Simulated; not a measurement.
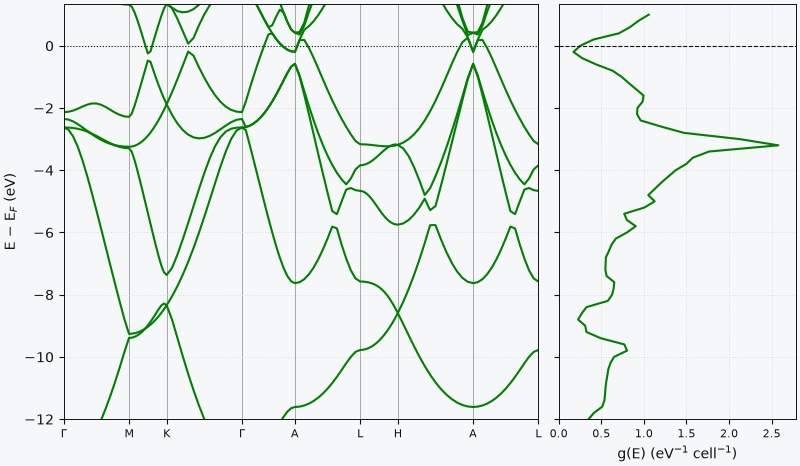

Band structure and density of states. Energies are counted from the Fermi level. The path runs straight from each named point to the next.

Which of these calculations gave it?
A. TiPbO3, space group P4mm, 5 atoms in the cell, zz strain of +3 %; PBE
B. AlNi, space group Pm-3m, 2 atoms in the cell, volume scaled by 0.96; PBE
C. TiB2, space group P6/mmm, 3 atoms in the cell; PBE

C. A metal: 2 bands cross the Fermi level along this path. The last band that the electron count would fill rises to 0.40 eV above the Fermi level between Γ and A, leaving holes there, and the next band dips to 0.25 eV below it between M and K, holding electrons: an overlap of 0.64 eV. At A the nearest levels lie 0.20 eV below and 0.42 eV above the Fermi level. A hexagonal (primitive) lattice: the path Γ–M–K–Γ–A–L–H–A–L runs through the special points of its Brillouin zone.

DFT, PBE, all-electron LAPW, scalar-relativistic, no spin polarisation, 15×15×13 k mesh.

Time and hardware: 3 timed runs behind this (inputs of 2 to 5 atoms) took 27 s to 3.2 min of wall time each, on 1 to 2 threads of various Arm Neoverse and Intel Xeon processors. The hosts were shared, so the times are rough. The program was a development build.
